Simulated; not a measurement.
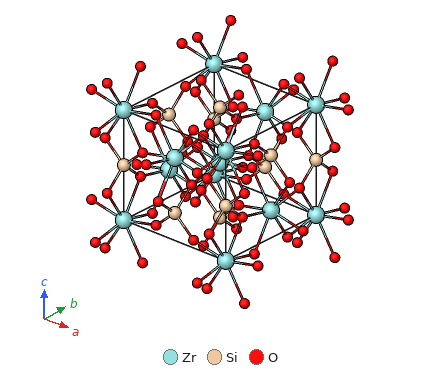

ZrSiO4, space group I4_1/amd:1 (No. 141), a = 6.607 Å, b = 6.607 Å, c = 5.982 Å, α = 90.00°, β = 90.00°, γ = 90.00°

```csv
site,Wyckoff,x,y,z
Zr,4a,0.0000,0.5000,0.2500
Si,4b,0.5000,0.0000,0.2500
O,16h,0.5000,0.3161,0.8203
```

Source: a calculation's input that goes back to an entry of the Crystallography Open Database (an earlier step may have relaxed or displaced it).

Question: How is the cell volume shared among the sites in a plain Voronoi partition?

Answer:
```
site  faces above 1 % of the sphere  volume (Å³)  solid angle by neighbour (%)
  Zr                              8         8.83                         O 100
  Si                              4         7.34                     O 99 Si 1
   O                             15        12.28              O 50 Zr 25 Si 25
```

Weighted by multiplicity the volumes add up to the cell volume, 261.1 Å³.

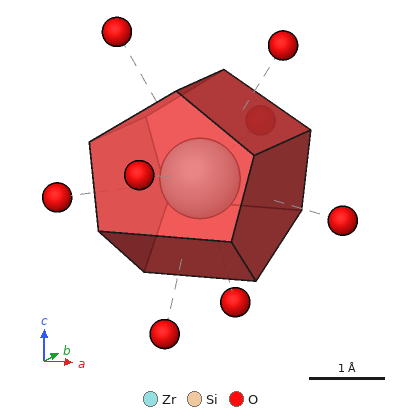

The computed Voronoi cell of Zr, with the neighbours that bound it.

Cost: a run of the PBE single point behind this (12 atoms in its input) took 2.7 s of wall time on 2 threads of AMD EPYC 9B45 (Zen 5), with a peak memory of 0.57 GiB. The host was shared, so the time is rough. The program was a development build.
